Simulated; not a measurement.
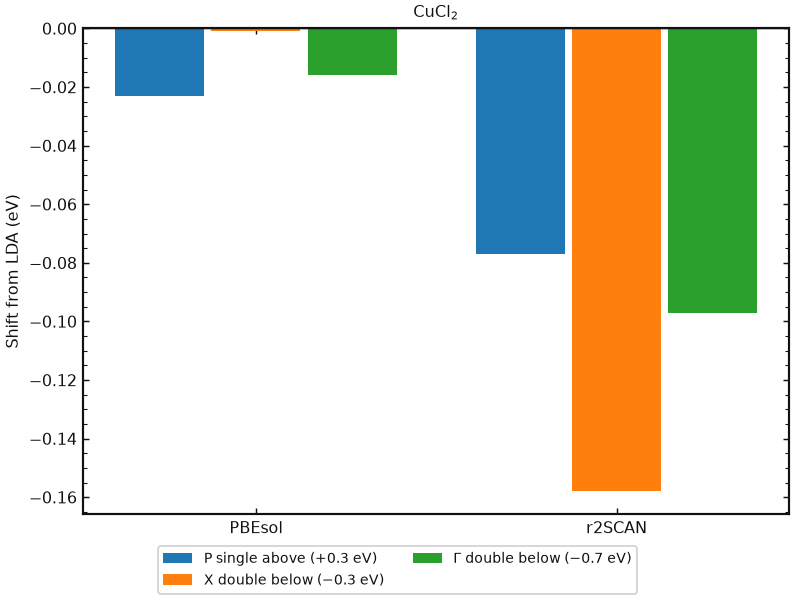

Levels near the Fermi level of CuCl2, space group I4/mmm, 3 atoms in the primitive cell (a = 4.510 Å, c = 13.720 Å (tetragonal axes)), a metal, by three methods on one cell, as shifts from LDA. Each level is counted from the Fermi level of its run and named by k point, degeneracy (spin aside) and side; the legend gives its LDA energy. In reduced coordinates of the cell that was run, P is (−0.25, 0.75, −0.25) and X is (−0.5, 0.5, 0).

Which method departs most from LDA, and how?

r2SCAN: it moves P single above by −0.08 eV, X double below by −0.16 eV and Γ double below by −0.10 eV. At these levels the other method stays within 0.02 eV of LDA.

| method | P single above (eV) | X double below (eV) | Γ double below (eV) |
| --- | --- | --- | --- |
| LDA | 0.25 | −0.30 | −0.65 |
| PBEsol | 0.23 | −0.30 | −0.67 |
| r2SCAN | 0.17 | −0.46 | −0.75 |

Settings. LDA: all-electron LAPW, 8×8×8 k mesh, Fermi-Dirac smearing of 0.05 eV. PBEsol: all-electron LAPW, 8×8×8 k mesh, Fermi-Dirac smearing of 0.05 eV. r2SCAN: all-electron LAPW, 8×8×8 k mesh, Fermi-Dirac smearing of 0.05 eV. No run carries moments or holds spin-orbit coupling.

An odd number of electrons without spin polarisation forces a metal; a magnetic or distorted state may lie lower. The run has no spin polarisation, though such a crystal can be magnetic. Semilocal functionals often make such compounds metallic where correlation or magnetic order opens a gap, which also shifts bond lengths. Most measured crystals of this composition in the Crystallography Open Database have another space group (No. 12). The Fermi levels are those of this mesh and smearing.

Wall times with 3 atoms in the input: LDA single point, 36 s; PBEsol single point, 38 s; r2SCAN single point, 62 s. They ran on 2 threads of AMD EPYC 7R43 (Zen 3). Launch command: `dft run input.yaml --threads 2 --pin off --max-ram 6144MiB --backend cpu --events-out ev --progress --plain --runs-dir out`. This isn't a like-for-like benchmark. The hosts were shared, so the times are rough. The program was a development build.
